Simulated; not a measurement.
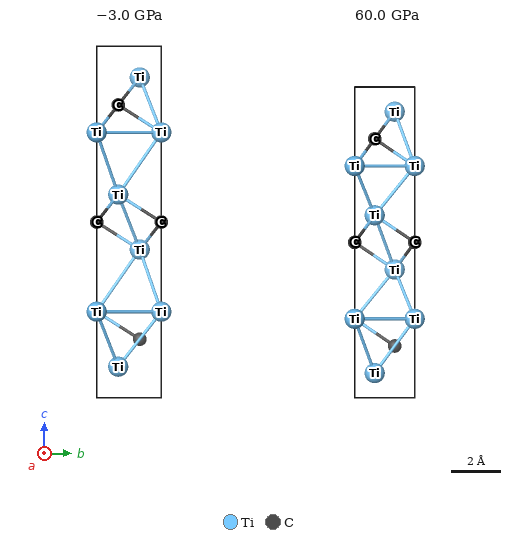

A crystal of Ti2C (set up in R-3m), relaxed (cell and atoms) at several target pressures. The picture shows the first and the last member. A ball-and-stick model of the conventional cell (3 times the calculation's cell), seen along the a axis. Lengths and directions refer to the drawn axes.

Computed with an electronic-structure code: DFT PBEsol, scalar-relativistic, plane waves, PAW. (plane-wave cutoff 420 eV; k-point mesh 18 × 18 × 18; occupations gaussian; smearing width 0.1 eV; no spin polarisation; cell and atoms relaxed; force threshold 0.008 eV/Å)

| pressure (GPa) | volume (Å³/atom) | a (Å) | c (Å) |
| --- | --- | --- | --- |
| −3.0 | 13.128 | 3.071 | 14.466 |
| 0.0 | 12.840 | 3.053 | 14.318 |
| 3.0 | 12.582 | 3.036 | 14.188 |
| 8.0 | 12.213 | 3.010 | 14.004 |
| 15.0 | ? | ? | ? |
| 30.0 | 11.056 | 2.927 | 13.410 |
| 60.0 | 10.014 | 2.852 | 12.791 |

> Fill in the missing row.

Murnaghan's form V = V₀(1 + B′P/B₀)^(−1/B′), with V₀ = 12.840 Å³ from the row at zero pressure, fits the other rows with B₀ = 148 GPa and B′ = 3.71 (largest miss 0.017 Å³). At 15.0 GPa it gives 12.840 × (1 + 3.71 × 15.0/148)^(−1/3.71) = 11.781 Å³ per atom. The calculation gives 11.781 Å³/atom (a = 2.980 Å, c = 13.787 Å). The estimate is right to the digits shown. From the first member to the last: Ti–Ti 3.112 → 2.614 Å, Ti–Ti 3.071 → 2.852 Å, C–Ti 2.104 → 1.990 Å.

The whole series:

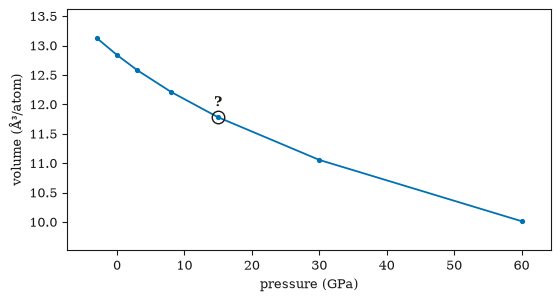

Whether another phase lies lower wasn't checked.

Timing: 7 of the runs behind this (inputs of 3 atoms) took 33 to 69 s of wall time each (median 37 s), on one thread of AMD EPYC 9R45 (Zen 5) or Intel Xeon 6975P-C (Granite Rapids). Of these: PBEsol cell relaxation, 69 s. Launch command: `dft run input.yaml --threads 1 --pin off --max-ram 2560MiB --backend cpu --events-out ev --progress --plain --runs-dir out`. The hosts were shared, and the program was a development build.
